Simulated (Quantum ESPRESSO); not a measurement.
**Single-point calculation of Fe**

- system: Fe (Im-3m, 1 atom in the cell)
- method: Kohn-Sham DFT of a periodic cell, PBE with D3(BJ), PseudoDojo 0.4.1 SR PBE standard, spin-polarised (Quantum ESPRESSO 7.5)

The structure derives from an entry of the Crystallography Open Database. The volume is scaled by 1.02.

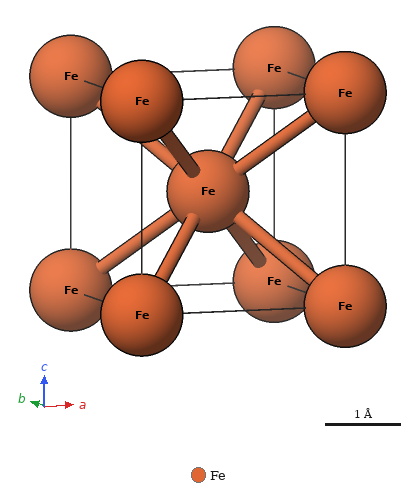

The structure as given in the input (ball-and-stick view of the cell 2 times as large as that of the calculation, set on its symmetry axes, seen slightly off an axis). Near neighbours in the crystal (not all of them lie inside the picture): Fe has 8 Fe at 2.52 Å.

The input:
```
&CONTROL
  calculation = 'scf'
  prefix = 'pwscf'
  outdir = './tmp'
  pseudo_dir = './pseudo'
  tprnfor = .true.
  tstress = .true.
  disk_io = 'nowf'
/
&SYSTEM
  ibrav = 0
  nat = 1
  ntyp = 1
  ecutwfc = 90
  nbnd = 17
  occupations = 'smearing'
  smearing = 'fd'
  degauss = 0.00367493
  nspin = 2
  starting_magnetization(1) = 0.1875
  vdw_corr = 'grimme-d3'
  dftd3_version = 4
/
&ELECTRONS
  conv_thr = 2d-10
  electron_maxstep = 120
  mixing_beta = 0.3
/
ATOMIC_SPECIES
Fe    55.8450 Fe.upf
CELL_PARAMETERS angstrom
  -1.4525565699    1.4525565699    1.4525565699
   1.4525565699   -1.4525565699    1.4525565699
   1.4525565699    1.4525565699   -1.4525565699
ATOMIC_POSITIONS crystal
Fe     0.0000000000    0.0000000000    0.0000000000
K_POINTS automatic
13 13 13 0 0 0
```

Hardware: 1 thread of AMD EPYC (Zen 4), 16 GiB of memory available, shared host.

Command:
```bash
OMP_NUM_THREADS=1 pw.x -in pw.in > pw.out
```

Output:
```
This program is part of the open-source Quantum ESPRESSO suite
     for quantum simulation of materials; please cite
         "P. Giannozzi et al., J. Phys.:Condens. Matter 21 395502 (2009);
         "P. Giannozzi et al., J. Phys.:Condens. Matter 29 465901 (2017);
         "P. Giannozzi et al., J. Chem. Phys. 152 154105 (2020);
          URL
     in publications or presentations arising from this work. More details at

     Message from routine setup:
     using ibrav=0 with symmetry is DISCOURAGED, use correct ibrav instead

     G-vector sticks info
     --------------------
     sticks:   dense  smooth     PW     G-vecs:    dense   smooth      PW
     Sum         619     619    197                 9597     9597    1721

     Using Slab Decomposition

     bravais-lattice index     =            0
     lattice parameter (alat)  =       4.7544  a.u.
     unit-cell volume          =      82.7286 (a.u.)^3
     number of atoms/cell      =            1
     number of atomic types    =            1
     number of electrons       =        16.00
     number of Kohn-Sham states=           17
     kinetic-energy cutoff     =      90.0000  Ry
     charge density cutoff     =     360.0000  Ry
     scf convergence threshold =      2.0E-10
     mixing beta               =       0.3000
     number of iterations used =            8  plain     mixing
     Exchange-correlation= PBE
                           (   1   4   3   4   0   0   0)

     celldm(1)=   4.754365  celldm(2)=   0.000000  celldm(3)=   0.000000
     celldm(4)=   0.000000  celldm(5)=   0.000000  celldm(6)=   0.000000

     crystal axes: (cart. coord. in units of alat)
               a(1) = (  -0.577350   0.577350   0.577350 )
               a(2) = (   0.577350  -0.577350   0.577350 )
               a(3) = (   0.577350   0.577350  -0.577350 )

     reciprocal axes: (cart. coord. in units 2 pi/alat)
               b(1) = ( -0.000000  0.866025  0.866025 )
               b(2) = (  0.866025 -0.000000  0.866025 )
               b(3) = (  0.866025  0.866025  0.000000 )

     PseudoPot. # 1 for Fe read from file:
     Fe.upf
     Pseudo is Norm-conserving + core correction, Zval = 16.0
     Generated using ONCVPSP code by D. R. Hamann
     Using radial grid of 1426 points,  6 beta functions with:
                l(1) =   0
                l(2) =   0
                l(3) =   1
                l(4) =   1
                l(5) =   2
                l(6) =   2

     atomic species   valence    mass     pseudopotential
     Fe               16.00    55.84500     Fe( 1.00)

     Starting magnetic structure
     atomic species   magnetization
     Fe              0.188

     48 Sym. Ops., with inversion, found

   Cartesian axes

     site n.     atom                  positions (alat units)
         1        Fe     tau(   1) = (   0.0000000   0.0000000   0.0000000  )

     --------------------------------------------
     DFT-D3 Dispersion Correction (3-body terms):
     --------------------------------------------
       Reference C6 values for interpolation:

         atom   Coordination number   C6
         Fe         0.000           982.67
         Fe         1.648           409.99
         Fe         9.138           219.01

       Values used:

         atom   Coordination number  R0_AB[au]  C6      C8
         Fe         8.771            3.252    219.01  20487.87

         Molecular C6 ( Ry / a.u.^6 ) =       219.01

     number of k points=    84  Fermi-Dirac smearing, width (Ry)=  0.0037
                       cart. coord. in units 2pi/alat
        k(    1) = (   0.0000000   0.0000000   0.0000000), wk =   0.0004552
        k(    2) = (   0.0666173   0.0666173   0.0000000), wk =   0.0054620
        k(    3) = (   0.1332347   0.1332347   0.0000000), wk =   0.0054620
        k(    4) = (   0.1998520   0.1998520   0.0000000), wk =   0.0054620
        k(    5) = (   0.2664694   0.2664694   0.0000000), wk =   0.0054620
        k(    6) = (   0.3330867   0.3330867   0.0000000), wk =   0.0054620
        k(    7) = (   0.3997040   0.3997040   0.0000000), wk =   0.0054620
        k(    8) = (   0.1332347   0.0666173   0.0666173), wk =   0.0109240
        k(    9) = (   0.1998520   0.1332347   0.0666173), wk =   0.0218480
        k(   10) = (   0.2664694   0.1998520   0.0666173), wk =   0.0218480
        k(   11) = (   0.3330867   0.2664694   0.0666173), wk =   0.0218480
        k(   12) = (   0.3997040   0.3330867   0.0666173), wk =   0.0218480
        k(   13) = (   0.4663214   0.3997040   0.0666173), wk =   0.0109240
        k(   14) = (   0.2664694   0.1332347   0.1332347), wk =   0.0109240
        k(   15) = (   0.3330867   0.1998520   0.1332347), wk =   0.0218480
        k(   16) = (   0.3997040   0.2664694   0.1332347), wk =   0.0218480
        k(   17) = (   0.4663214   0.3330867   0.1332347), wk =   0.0218480
        k(   18) = (   0.3997040   0.1998520   0.1998520), wk =   0.0109240
        k(   19) = (   0.4663214   0.2664694   0.1998520), wk =   0.0218480
        k(   20) = (   0.5329387   0.3330867   0.1998520), wk =   0.0109240
        k(   21) = (   0.5329387   0.2664694   0.2664694), wk =   0.0109240
        k(   22) = (   0.1332347   0.1332347   0.1332347), wk =   0.0036413
        k(   23) = (   0.1998520   0.1998520   0.1332347), wk =   0.0109240
        k(   24) = (   0.2664694   0.2664694   0.1332347), wk =   0.0109240
        k(   25) = (   0.3330867   0.3330867   0.1332347), wk =   0.0109240
        k(   26) = (   0.3997040   0.3997040   0.1332347), wk =   0.0109240
        k(   27) = (   0.0000000   0.0000000   0.1332347), wk =   0.0027310
        k(   28) = (   0.2664694   0.1998520   0.1998520), wk =   0.0109240
        k(   29) = (   0.3330867   0.2664694   0.1998520), wk =   0.0218480
        k(   30) = (   0.3997040   0.3330867   0.1998520), wk =   0.0218480
        k(   31) = (   0.4663214   0.3997040   0.1998520), wk =   0.0109240
        k(   32) = (  -0.0000000  -0.0666173   0.1998520), wk =   0.0109240
        k(   33) = (   0.3997040   0.2664694   0.2664694), wk =   0.0109240
        k(   34) = (   0.4663214   0.3330867   0.2664694), wk =   0.0218480
        k(   35) = (   0.0000000  -0.1332347   0.2664694), wk =   0.0109240
        k(   36) = (   0.0666173  -0.0666173   0.2664694), wk =   0.0109240
        k(   37) = (   0.5329387   0.3330867   0.3330867), wk =   0.0036413
        k(   38) = (  -0.0000000  -0.1998520   0.3330867), wk =   0.0109240
        k(   39) = (   0.0666173  -0.1332347   0.3330867), wk =   0.0218480
        k(   40) = (   0.0000000  -0.2664694   0.3997040), wk =   0.0109240
        k(   41) = (   0.0666173  -0.1998520   0.3997040), wk =   0.0218480
        k(   42) = (   0.1332347  -0.1332347   0.3997040), wk =   0.0109240
        k(   43) = (  -0.0000000  -0.3330867   0.4663214), wk =   0.0109240
        k(   44) = (   0.0666173  -0.2664694   0.4663214), wk =   0.0218480
        k(   45) = (   0.1332347  -0.1998520   0.4663214), wk =   0.0218480
        k(   46) = (  -0.7994081  -0.3330867  -0.3330867), wk =   0.0109240
        k(   47) = (  -0.7327907  -0.2664694  -0.3330867), wk =   0.0218480
        k(   48) = (  -0.6661734  -0.1998520  -0.3330867), wk =   0.0109240
        k(   49) = (  -0.6661734  -0.2664694  -0.2664694), wk =   0.0109240
        k(   50) = (   0.2664694   0.2664694   0.2664694), wk =   0.0036413
        k(   51) = (   0.3330867   0.3330867   0.2664694), wk =   0.0109240
        k(   52) = (   0.3997040   0.3997040   0.2664694), wk =   0.0109240
        k(   53) = (  -0.0000000  -0.0000000   0.2664694), wk =   0.0027310
        k(   54) = (   0.3997040   0.3330867   0.3330867), wk =   0.0109240
        k(   55) = (   0.4663214   0.3997040   0.3330867), wk =   0.0109240
        k(   56) = (   0.0000000  -0.0666173   0.3330867), wk =   0.0109240
        k(   57) = (  -0.0000000  -0.1332347   0.3997040), wk =   0.0109240
        k(   58) = (   0.0666173  -0.0666173   0.3997040), wk =   0.0109240
        k(   59) = (   0.0000000  -0.1998520   0.4663214), wk =   0.0109240
        k(   60) = (   0.0666173  -0.1332347   0.4663214), wk =   0.0218480
        k(   61) = (  -0.0000000  -0.2664694   0.5329387), wk =   0.0109240
        k(   62) = (   0.0666173  -0.1998520   0.5329387), wk =   0.0218480
        k(   63) = (   0.1332347  -0.1332347   0.5329387), wk =   0.0109240
        k(   64) = (  -0.7994081  -0.2664694  -0.2664694), wk =   0.0109240
        k(   65) = (  -0.7327907  -0.1998520  -0.2664694), wk =   0.0218480
        k(   66) = (  -0.6661734  -0.1998520  -0.1998520), wk =   0.0036413
        k(   67) = (   0.3997040   0.3997040   0.3997040), wk =   0.0036413
        k(   68) = (   0.0000000   0.0000000   0.3997040), wk =   0.0027310
        k(   69) = (  -0.0000000  -0.0666173   0.4663214), wk =   0.0109240
        k(   70) = (   0.0000000  -0.1332347   0.5329387), wk =   0.0109240
        k(   71) = (   0.0666173  -0.0666173   0.5329387), wk =   0.0109240
        k(   72) = (  -0.0000000  -0.1998520   0.5995560), wk =   0.0109240
        k(   73) = (   0.0666173  -0.1332347   0.5995560), wk =   0.0218480
        k(   74) = (  -0.7994081  -0.1998520  -0.1998520), wk =   0.0109240
        k(   75) = (  -0.7327907  -0.1332347  -0.1998520), wk =   0.0109240
        k(   76) = (  -0.0000000  -0.0000000   0.5329387), wk =   0.0027310
        k(   77) = (   0.0000000  -0.0666173   0.5995560), wk =   0.0109240
        k(   78) = (  -0.0000000  -0.1332347   0.6661734), wk =   0.0109240
        k(   79) = (   0.0666173  -0.0666173   0.6661734), wk =   0.0109240
        k(   80) = (  -0.7994081  -0.1332347  -0.1332347), wk =   0.0109240
        k(   81) = (   0.0000000   0.0000000   0.6661734), wk =   0.0027310
        k(   82) = (  -0.0000000  -0.0666173   0.7327907), wk =   0.0109240
        k(   83) = (  -0.7994081  -0.0666173  -0.0666173), wk =   0.0036413
        k(   84) = (  -0.0000000  -0.0000000   0.7994081), wk =   0.0027310

     Dense  grid:     9597 G-vectors     FFT dimensions: (  30,  30,  30)

     Generating pointlists ...
     new r_m :   0.4125 (alat units)  1.9612 (a.u.) for type    1

     Initial potential from superposition of free atoms

     starting charge      15.9996, renormalised to      16.0000
     Starting wfcs are   10 randomized atomic wfcs +    7 random wfcs

     Self-consistent Calculation

     iteration #  1     ecut=    90.00 Ry     beta= 0.30
     Davidson diagonalization with overlap
     ethr =  1.00E-02,  avg # of iterations =  5.2

     Threshold (ethr) on eigenvalues was too large:
     Diagonalizing with lowered threshold

     Davidson diagonalization with overlap
     ethr =  1.71E-04,  avg # of iterations =  1.7

     total energy              =    -250.68718826 Ry
     estimated scf accuracy    <       0.02734289 Ry

     total magnetization       =     2.59 Bohr mag/cell
     absolute magnetization    =     2.61 Bohr mag/cell

     iteration #  2     ecut=    90.00 Ry     beta= 0.30
     Davidson diagonalization with overlap
     ethr =  1.71E-04,  avg # of iterations =  1.1

     total energy              =    -250.69441639 Ry
     estimated scf accuracy    <       0.01079949 Ry

     total magnetization       =     2.60 Bohr mag/cell
     absolute magnetization    =     2.64 Bohr mag/cell

     iteration #  3     ecut=    90.00 Ry     beta= 0.30
     Davidson diagonalization with overlap
     ethr =  6.75E-05,  avg # of iterations =  1.1

     total energy              =    -250.69821721 Ry
     estimated scf accuracy    <       0.00368691 Ry

     total magnetization       =     2.58 Bohr mag/cell
     absolute magnetization    =     2.65 Bohr mag/cell

     iteration #  4     ecut=    90.00 Ry     beta= 0.30
     Davidson diagonalization with overlap
     ethr =  2.30E-05,  avg # of iterations =  1.7

     total energy              =    -250.69926780 Ry
     estimated scf accuracy    <       0.00008595 Ry

     total magnetization       =     2.55 Bohr mag/cell
     absolute magnetization    =     2.69 Bohr mag/cell

     iteration #  5     ecut=    90.00 Ry     beta= 0.30
     Davidson diagonalization with overlap
     ethr =  5.37E-07,  avg # of iterations =  2.6

     total energy              =    -250.69937256 Ry
     estimated scf accuracy    <       0.00003215 Ry

     total magnetization       =     2.54 Bohr mag/cell
     absolute magnetization    =     2.71 Bohr mag/cell

     iteration #  6     ecut=    90.00 Ry     beta= 0.30
     Davidson diagonalization with overlap
     ethr =  2.01E-07,  avg # of iterations =  1.3

     total energy              =    -250.69938748 Ry
     estimated scf accuracy    <       0.00000485 Ry

     total magnetization       =     2.55 Bohr mag/cell
     absolute magnetization    =     2.72 Bohr mag/cell

     iteration #  7     ecut=    90.00 Ry     beta= 0.30
     Davidson diagonalization with overlap
     ethr =  3.03E-08,  avg # of iterations =  1.5

     total energy              =    -250.69939086 Ry
     estimated scf accuracy    <       0.00000847 Ry

     total magnetization       =     2.55 Bohr mag/cell
     absolute magnetization    =     2.73 Bohr mag/cell

     iteration #  8     ecut=    90.00 Ry     beta= 0.30
     Davidson diagonalization with overlap
     ethr =  3.03E-08,  avg # of iterations =  1.0

     total energy              =    -250.69938855 Ry
     estimated scf accuracy    <       0.00000321 Ry

     total magnetization       =     2.56 Bohr mag/cell
     absolute magnetization    =     2.73 Bohr mag/cell

     iteration #  9     ecut=    90.00 Ry     beta= 0.30
     Davidson diagonalization with overlap
     ethr =  2.01E-08,  avg # of iterations =  1.5

     total energy              =    -250.69939193 Ry
     estimated scf accuracy    <       0.00000040 Ry

     total magnetization       =     2.56 Bohr mag/cell
     absolute magnetization    =     2.74 Bohr mag/cell

     iteration # 10     ecut=    90.00 Ry     beta= 0.30
     Davidson diagonalization with overlap
     ethr =  2.51E-09,  avg # of iterations =  1.0

     total energy              =    -250.69939200 Ry
     estimated scf accuracy    <       0.00000002 Ry

     total magnetization       =     2.56 Bohr mag/cell
     absolute magnetization    =     2.74 Bohr mag/cell

     iteration # 11     ecut=    90.00 Ry     beta= 0.30
     Davidson diagonalization with overlap
     ethr =  1.32E-10,  avg # of iterations =  1.2

     total energy              =    -250.69939200 Ry
     estimated scf accuracy    <          7.9E-10 Ry

     total magnetization       =     2.56 Bohr mag/cell
     absolute magnetization    =     2.74 Bohr mag/cell

     iteration # 12     ecut=    90.00 Ry     beta= 0.30
     Davidson diagonalization with overlap
     ethr =  4.95E-12,  avg # of iterations =  2.0

     Magnetic moment per site  (integrated on atomic sphere of radius R)
     atom   1 (R=0.413)  charge= 14.4515  magn=  2.6407

     End of self-consistent calculation

     Number of k-points >= 100: set verbosity='high' to print the bands.

     the Fermi energy is    16.8938 ev

!    total energy              =    -250.69939200 Ry
     estimated scf accuracy    <          9.9E-11 Ry
     smearing contrib. (-TS)   =      -0.00065241 Ry
     internal energy E=F+TS    =    -250.69873959 Ry

     The total energy is F=E-TS. E is the sum of the following terms:
     one-electron contribution =    -109.21975741 Ry
     hartree contribution      =      63.81068606 Ry
     xc contribution           =     -35.56509569 Ry
     ewald contribution        =    -169.70239174 Ry
     DFT-D3 Dispersion         =      -0.02218081 Ry

     total magnetization       =     2.56 Bohr mag/cell
     absolute magnetization    =     2.74 Bohr mag/cell

     convergence has been achieved in  12 iterations

     Forces acting on atoms (cartesian axes, Ry/au):

     atom    1 type  1   force =     0.00000000    0.00000000    0.00000000

     Total force =     0.000000     Total SCF correction =     0.000000

     Computing stress (Cartesian axis) and pressure

          total   stress  (Ry/bohr**3)                   (kbar)     P=      -97.97
  -0.00066601   0.00000000   0.00000000          -97.97        0.00        0.00
   0.00000000  -0.00066601   0.00000000            0.00      -97.97        0.00
   0.00000000   0.00000000  -0.00066601            0.00        0.00      -97.97

=------------------------------------------------------------------------------=
   JOB DONE.
=------------------------------------------------------------------------------=
```

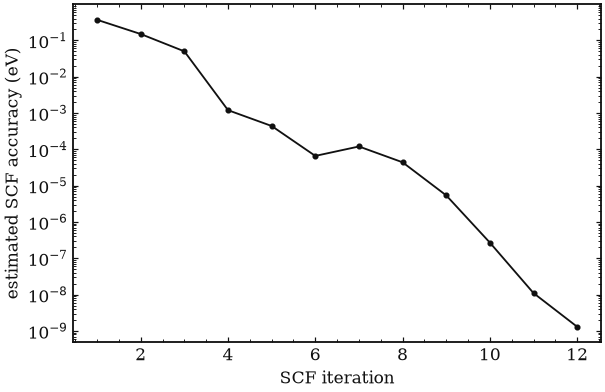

Convergence of the self-consistent field: estimated SCF accuracy against the iteration. The field takes 12 iterations in all.

Results in brief:

| quantity | value |
| --- | --- |
| outcome | converged |
| space group (tolerance 0.01 Å) | Im-3m (229) |
| electrons treated | 16 |
| free energy | −3410.9390 eV |
| Fermi energy | 16.894 eV |
| gap on the k-point mesh | none (metallic) |
| net moment of the cell | 2.56 μB |
| integrated absolute moment | 2.74 μB |
| pressure | −9.80 GPa |
| largest force (length of the vector) | under 0.001 eV/Å |
| wall time | 28 s |
| peak memory | 0.1 GiB |

Notes:

The cell is under a tension of 9.8 GPa at this level, so it is not at its equilibrium volume.
